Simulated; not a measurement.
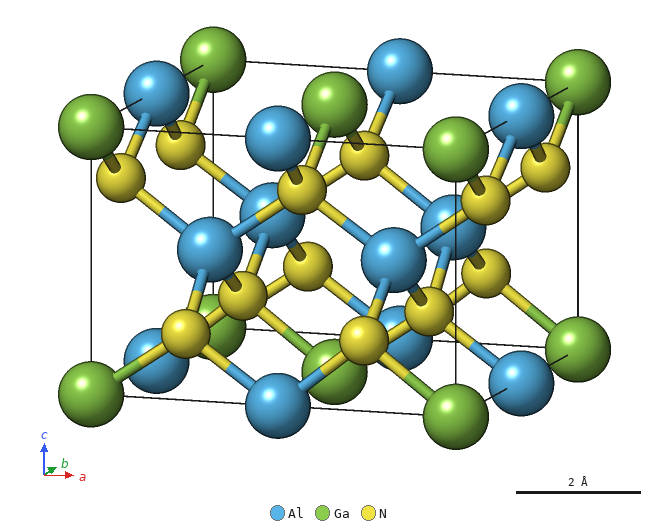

Crystal structure, ball-and-stick style, seen slightly off an axis. The edges of the conventional unit cell are marked.

The composition is Al$_{3}$GaN$_{4}$.

> Describe the coordination of Al.

Each Al has four N in a tetrahedral arrangement at about 1.9 Å.

> How far does the bonding extend?

The bonds build a three-dimensional framework.

Provenance: a structure listed in the Materials Project. The cell was then strained or its atoms displaced on purpose. An electronic-structure calculation with the program was run on it.

At this level of theory the run's own cell isn't at rest (force components up to 0.6 eV/Å), so its distances can differ from those at equilibrium, the more so the softer the solid.

Run time: a run of the r2SCAN single point behind this (8 atoms in its input) took 29 s of wall time on 2 threads of Arm Neoverse V1, with a peak memory of 0.58 GiB. The host was shared, so the time is rough. The program was a development build.
